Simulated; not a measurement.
## Electronic structure of TiSi in real space

```
CELL_PARAMETERS angstrom
3.62081 0.00000 0.00000
0.00000 4.23018 0.00000
0.00000 0.00000 3.81934
ATOMIC_POSITIONS crystal
Ti 0.00000 0.50000 0.00000
Ti 0.50000 0.00000 0.00000
Si 0.00000 0.00000 0.50000
Si 0.50000 0.50000 0.50000
```

Space group Cmmm; a cell that goes back to a database of computed crystals (as listed there, or changed since), not necessarily the ambient phase.

These are results of an electronic-structure code, Kohn-Sham DFT of a periodic cell, PBE, built-in PAW, not measurements.

The density is the valence pseudo-density of a PAW calculation; it isn't the true density close to the nuclei.

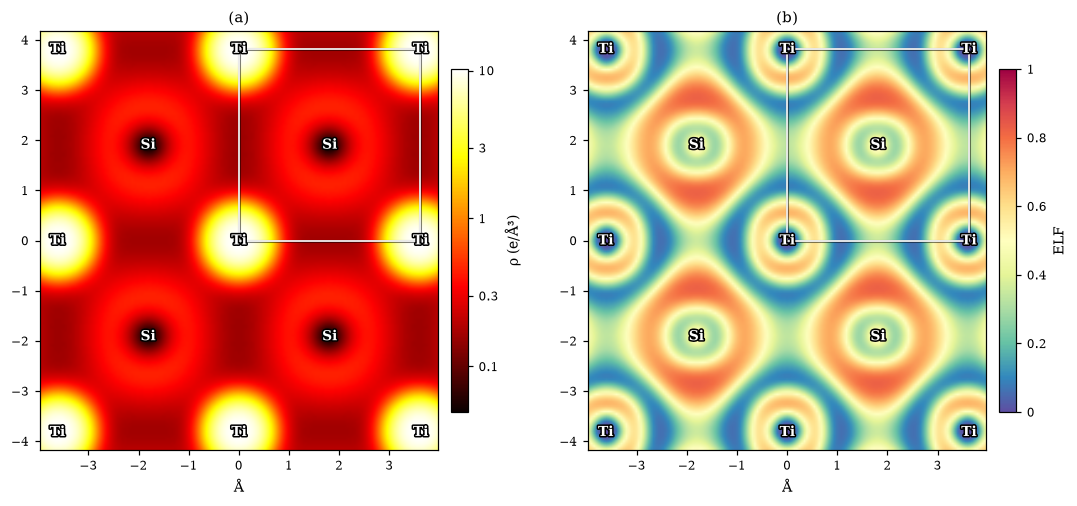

Figure 1. (a) valence pseudo-density; (b) electron localisation function on the (010) plane of the conventional cell.

**Describe what can be read from this map.**

The plane passes through Ti and Si nuclei. Ti–Si (2.63 Å): ρ is about 0.29 e/Å³ halfway; the ELF peaks at about 0.75 in the valence shell of Si, 0.9 Å from its nucleus, and is about 0.40 at the midpoint. Between the atoms the lowest density in this plane is 0.16 e/Å³. The features right at Ti lie inside the PAW spheres, where the map follows smoothed inner orbitals and isn't to be read closely.

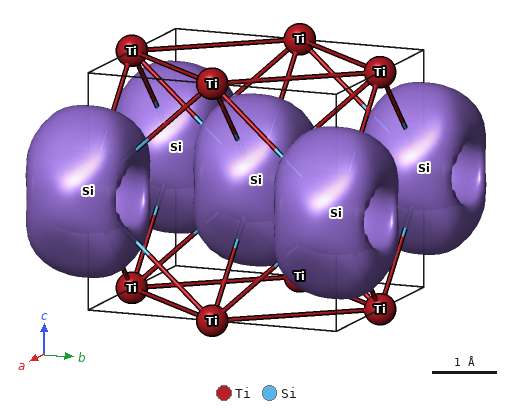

Figure 2. Isosurface of the ELF at 0.65 (purple), seen slightly off an axis. Core shells and regions of very low density are left out. Sticks mark near contacts.

**Where are the electrons localised?**

At this value the surface marks out two regions wrapped around Si (the valence shell of each), counted in one cell of 4 atoms. Any copies at cell faces, edges or corners count once. Profiles from the grid: Ti–Ti (2.78 Å): the ELF is about 0.30 at the midpoint.

**Does the calculation give a band gap?**

It is gapless in this calculation (a metal or semimetal).

The PBE cell relaxation behind this (2 atoms in its input) took 10 s of wall time on 2 threads of Arm Neoverse N1, with a peak memory of 0.35 GiB. Launch command: `dft run input.yaml --threads 2 --pin off --max-ram 5632MiB --backend cpu --events-out ev --progress --plain --runs-dir out`. The host was shared, so the time is rough. The program was a development build.
